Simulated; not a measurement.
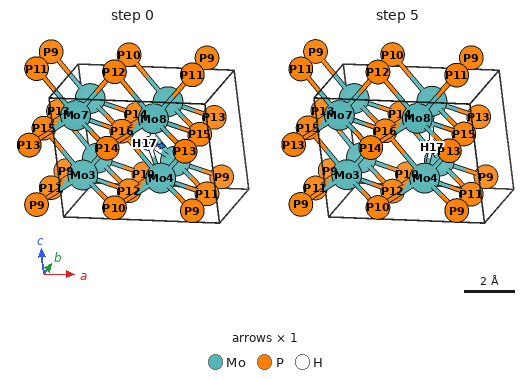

The structure of a defect cell of composition Mo$_{8}$P$_{8}$H before (left) and after (right) a relaxation, at one scale. The blue arrows give the displacements, at their true length.

The picture is a ball-and-stick view of the cell of the calculation (origin shifted), seen slightly off an axis.

Case: H interstitial, charge +0, atoms relaxed.

All numbers below come from DFT PBE, scalar-relativistic, plane waves, PAW. Set-up: plane-wave cutoff 420 eV; k-point mesh 4 × 4 × 4; occupations gaussian; smearing width 0.1 eV; no spin polarisation; atoms relaxed in a fixed cell; force threshold 0.02 eV/Å; at most 60 steps.

Q: What changed between the two?

A: The H atom moves most: 0.74 Å roughly along +a. By element the largest moves are H 0.74 Å, P 0.07 Å, Mo 0.05 Å. The cell stays as it was. Among the contacts that change: H–Mo 2.109 → 1.884 Å, H–Mo 2.051 → 1.885 Å, H–Mo 1.941 → 1.885 Å, Mo–P 2.460 → 2.433 Å. Among the angles between lasting bonds that change: Mo–H–Mo 102.3° → 120.0°, Mo–H–Mo 106.2° → 120.0°, Mo–H–Mo 108.5° → 120.0°. After 4 accepted moves (5 points after the start) the energy has fallen by 0.531 eV per cell of the calculation. The largest force component goes from 1.4 to 0.016 eV/Å. 1 step only repeated the SCF at the same geometry.

Limits of the set-up: the periodic images lie only 6.4 Å apart, so the values are limited by the cell's size.

Time and hardware: a run of the PBE relaxation behind this (17 atoms in its input) took 2.5 min on 4 threads of Arm Neoverse V1, with a peak memory of 1.1 GiB. Launch command: `dft run input.yaml --threads 4 --pin off --max-ram 8192MiB --backend cpu --events-out ev --progress --plain --runs-dir out`. The host was shared, and the program was a development build.
